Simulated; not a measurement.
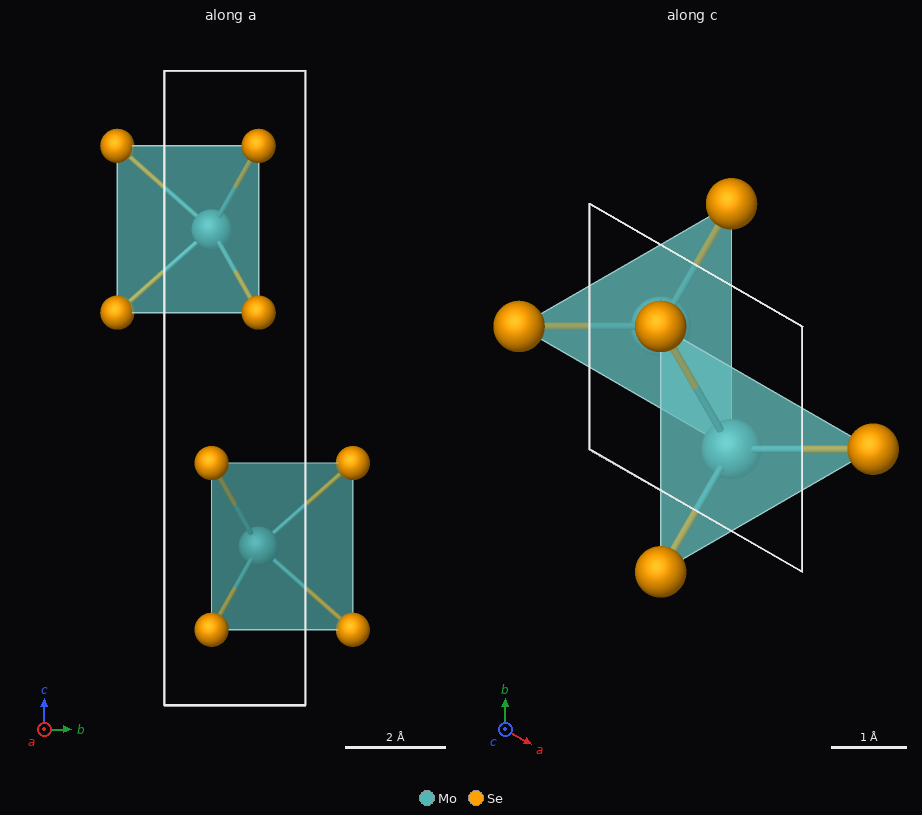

Crystal structure, polyhedral style, seen along the a axis and along the c axis. Atoms at the boundary of the conventional unit cell (the box) are drawn once for each face, edge or corner they touch. Some atoms of the next cells are drawn as well.

MoSe₂, space group P6_3/mmc (No. 194), a = 3.28 Å, b = 3.28 Å, c = 12.74 Å, α = 90.00°, β = 90.00°, γ = 120.00°.

The calculation used DFT PBE+D3(BJ), scalar-relativistic, plane waves, PAW, with an energy cutoff of 420 eV, k-points about 0.37 Å⁻¹ apart, Gaussian smearing of 0.01 eV, no spin polarisation.

Question: How large a gap does the method give, if there is one?

Answer: A semiconductor at this level, with a gap of 0.93 eV on the k-mesh (the true edges may lie between mesh points, so the gap can be somewhat smaller).

Question: What pressure does the calculation give for this cell?

Answer: The computed pressure is 0.0 GPa, close to zero.

The structure was taken from a structure listed in the Materials Project. Earlier steps of the study, as a rule a relaxation of our own, may have changed the cell and positions, so they can lie some per cent off the listed ones. It was run through an electronic-structure code as a DFT input.

Time and hardware: a run of the PBE+D3(BJ) single point behind this (24 atoms in its input) took 4.8 s (wall time) on 4 threads of AMD EPYC 7B13 (Zen 3), with a peak memory of 2 GiB. Command: `dft run input.yaml --threads 4 --pin off --max-ram 10240MiB --backend cpu --events-out ev --progress --plain --runs-dir out`. The host was shared, and the program was a development build.
